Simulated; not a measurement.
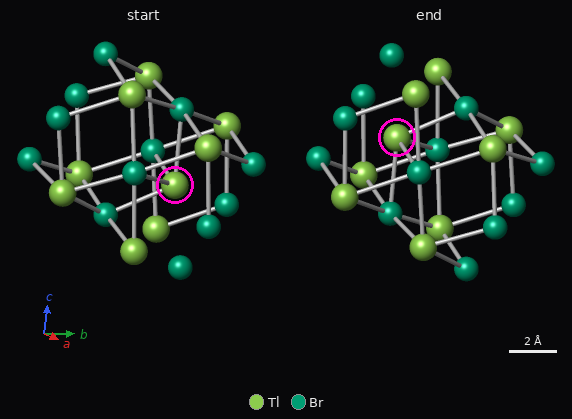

The two relaxed end points of a path for a defect cell of composition Tl₁₁Br₁₂ (cell charge −1) with a Tl vacancy (23 atoms in the cell). Style: ball-and-stick. Shown: the atoms within 5.3 Å of the middle of the path, slightly off an axis. The moving atom is ringed, with any periodic copies. Bonds to atoms that aren't drawn are left out.

Theory: DFT PBE+D3(BJ), scalar-relativistic, plane waves, PAW.

Settings: plane-wave cutoff 420 eV; k-point mesh 4 × 4 × 4; Gaussian smearing 0.05 eV; 3 movable images; climbing image from the first iteration; force threshold 0.05 eV/Å; iteration limit 60.

Start:
```
Tl Br
1.0
     7.95839    3.97920    3.97920
     3.97920   -3.97920    7.95839
     7.95839   -3.97920   -3.97920
Tl Br
11 12
Direct
  0.47960 0.00000 0.49202
  0.58473 0.33055 0.25000
  0.32734 0.30938 0.01580
  0.42809 0.64382 0.75000
  0.75000 0.00000 0.75000
  0.86329 0.30938 0.48420
  0.91527 0.66945 0.25000
  0.63671 0.69062 0.01580
  0.02040 0.00000 0.00798
  0.07191 0.35618 0.75000
  0.17266 0.69062 0.48420
  0.37814 0.00000 0.86761
  0.63098 0.00000 0.12305
  0.70840 0.33313 0.87558
  0.45847 0.33313 0.62442
  0.54744 0.66005 0.37679
  0.86902 0.00000 0.37695
  0.95256 0.33995 0.12321
  0.04153 0.66687 0.87558
  0.79160 0.66687 0.62442
  0.12186 0.00000 0.63239
  0.20748 0.33995 0.37679
  0.29252 0.66005 0.12321
```

End:
```xyz
23
Lattice="7.9584 3.9792 3.9792 3.9792 -3.9792 7.9584 7.9584 -3.9792 -3.9792" Properties=species:S:1:pos:R:3 pbc="T T T"
Tl   11.9376   -3.8428    7.8220
Tl    7.7325   -0.0494    3.9298
Tl    3.9965   -0.0086    0.2774
Tl   11.9203   -3.9706    3.7018
Tl   11.9203   -0.2774    0.0086
Tl   11.9376    0.0000    3.9792
Tl   11.9549    0.2774    7.9498
Tl    7.9584    0.0166    7.9418
Tl    7.9584    3.9626    3.9958
Tl    8.1843   -3.9298    0.0494
Tl    7.9584   -4.1156    4.1156
Br   13.8934   -5.9320    5.9266
Br    9.9818   -1.9474    9.9111
Br   13.9592   -1.9580    2.0212
Br    9.9141   -1.9477    2.0315
Br    9.9436   -1.9859    5.9700
Br    9.9436    1.9908    1.9933
Br    9.9160    1.9580    5.9372
Br    9.9142   -6.0110    2.0264
Br   13.9316   -1.9908    5.9651
Br    5.9732   -1.9933   -1.9908
Br    6.0026   -2.0315    1.9477
Br    6.0026   -2.0264    6.0110
```

### Predict the minimum-energy path and its barrier.

The barrier is about 0.48 eV in both directions, with image 2 at the top; the ends have the same energy. It is a vacancy jump: a nearby atom moves into the empty site and leaves its own site empty. A Tl atom travels furthest, 3.42 Å from end to end, roughly along [−1 −3 2], on a straight line. At the highest image its nearest neighbour (Br) is 3.10 Å away, against 3.30 Å at the start, and the surrounding atoms stand up to 0.24 Å off the mean of their end positions. The band converged in 5 iterations. The largest component of the band force went from 0.76 to 0.016 eV/Å. The climbing image converged on the top of the path. Its curvatures weren't checked.

Energies of the converged images:

```csv
image,path (Å),E (eV)
0,0.00,0.000
1,0.93,0.193
2,1.85,0.476
3,2.78,0.193
4,3.70,0.000
```

The geometry at the top of the path:

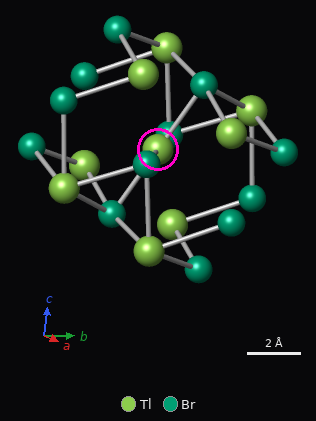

Limits of the set-up: the cell is charged, on a uniform background, and energies carry no finite-size correction.

Timing: the PBE+D3(BJ) path search behind this (23 atoms in its input) took 11 min of wall time on 4 threads of Intel Xeon 6975P-C (Granite Rapids), with a peak memory of 8.2 GiB. Command: `dft run input.yaml --threads 4 --pin off --max-ram 9216MiB --backend cpu --events-out ev --progress --plain --runs-dir out`. The host was shared, so the time is rough. The program was a development build.
